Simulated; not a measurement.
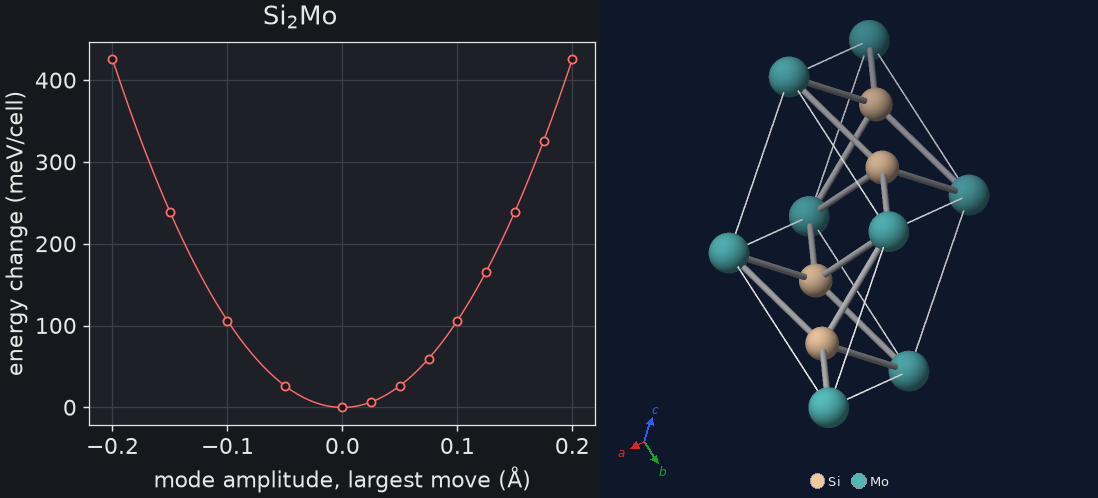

The figure shows the energy change against mode amplitude for Si₂Mo, space group I4/mmm (No. 139). The cell is drawn beside the plot.

Starting cell:
```xyz
3
Lattice="-1.6084 1.6084 3.9365 1.6084 -1.6084 3.9365 1.6084 1.6084 -3.9365" Properties=species:S:1:pos:R:3 pbc="T T T"
Si    0.0000    0.0000    2.6382
Si    0.0000    0.0000    5.2348
Mo    0.0000    0.0000    0.0000
```

Displacement pattern for amplitude 1 (x, y, z for each atom, in the order of the cell):
```json
{"atom": "Si1", "x": "1.00", "y": "0.00", "z": "0.00"}
{"atom": "Si2", "x": "-1.00", "y": "0.00", "z": "0.00"}
{"atom": "Mo3", "x": "0.00", "y": "0.00", "z": "0.00"}
```

Computed with an electronic-structure code: a normal mode of the cell frozen into a crystal at growing amplitude, by plane-wave density functional theory with PAW datasets, free energies less that of the undisturbed cell, pressure positive in compression; scalar-relativistic. Level: PBE, no spin polarisation.

- wave cutoff: 420 eV
- k mesh: 20×20×20
- occupations: Gaussian
- smearing width: 0.15 eV
- k shift: (0, 0, 0) (mesh steps)
- start: relaxed

The points at mode amplitude −0.15, −0.05, 0.1 and 0.2 follow from computed ones by symmetry.

From this curve and the settings, what does the calculation give for the force along the mode and pressure at the same points?

The force along the mode falls from 4.27 eV/Å at mode amplitude −0.200 Å to −4.27 eV/Å at 0.200 Å, and changes sign near 0.000 Å. The pressure goes from 5.052 GPa at mode amplitude −0.200 Å to 5.052 GPa at 0.200 Å, not monotonically, with a low of 0.008 GPa at 0.000 Å.

```tsv
mode amplitude, largest move (Å)	force along the mode (eV/Å)	pressure (GPa)
-0.200	4.27	5.052
-0.150	3.20	2.868
-0.100	2.13	1.286
-0.050	1.06	0.328
0.000	0.00	0.008
0.025	-0.53	0.088
0.050	-1.06	0.328
0.075	-1.59	0.728
0.100	-2.13	1.286
0.125	-2.66	2.000
0.150	-3.20	2.868
0.175	-3.73	3.886
0.200	-4.27	5.052
```

Timing: 9 of the runs behind this (PBE single point; inputs of 3 atoms) took 17 to 50 s of wall time each (median 36 s), on 1 to 2 threads of Arm Neoverse V1 or Arm Neoverse V2. Launch command of the longest: `dft run input.yaml --threads 2 --pin off --max-ram 5120MiB --backend cpu --events-out ev --progress --plain --runs-dir out`. The hosts were shared, and the program was a development build.
